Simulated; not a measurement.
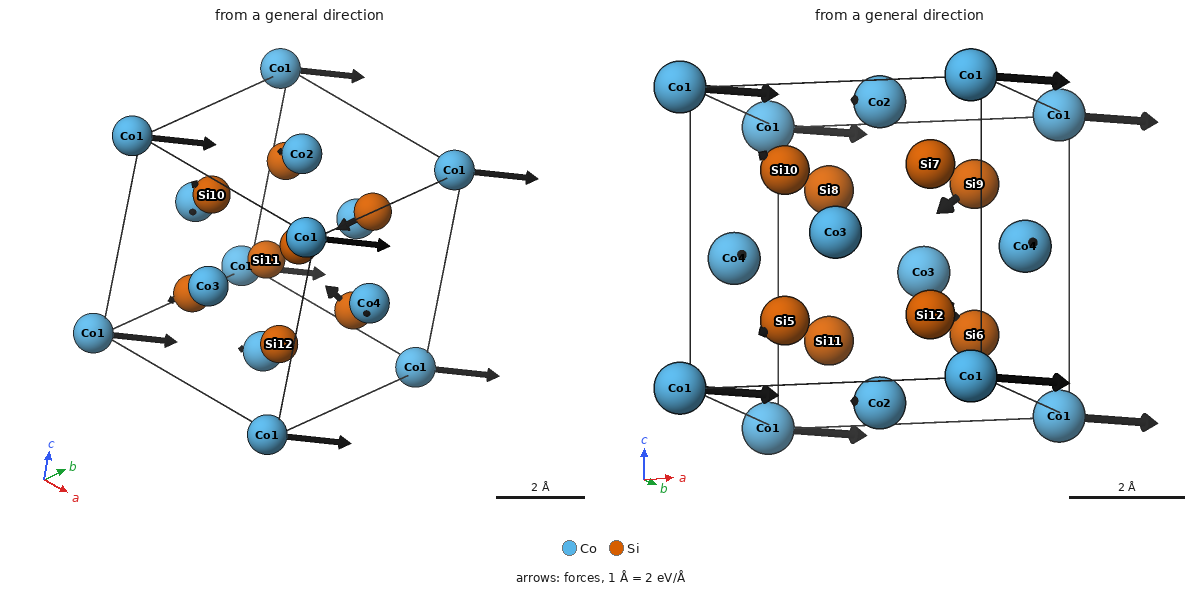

Drawn in the spheres-only manner and seen from two general directions. The simulation cell is drawn as a box. The arrows are the computed forces on the atoms.

System: CoSi$_{2}$. Level of theory and settings: unnamed code, DFT PBEsol, scalar-relativistic, plane waves, PAW, 420 eV cutoff, a 10×10×10 grid in reciprocal space, Gaussian smearing of 0.15 eV, no spin polarisation (a spin-restricted run, not always the ground state).

Question: Has this structure been optimised to equilibrium?

Answer: No. The atoms still feel forces of up to about 3.1 eV/Å, far above a usual threshold of 0.01 to 0.03 eV/Å.

Question: Name the atom under the greatest force.

Answer: Co1, about 3.1 eV/Å.

Provenance: a structure as deposited in the Crystallography Open Database. The cell was then strained or its atoms displaced on purpose. It went into a calculation with the program.

Time and hardware: the PBEsol single point behind this (12 atoms in its input) needed 81 s (wall time) on one thread of Intel Xeon 6975P-C (Granite Rapids), with a peak memory of 1.3 GiB. The host was shared, so the time is rough. The program was a development build.
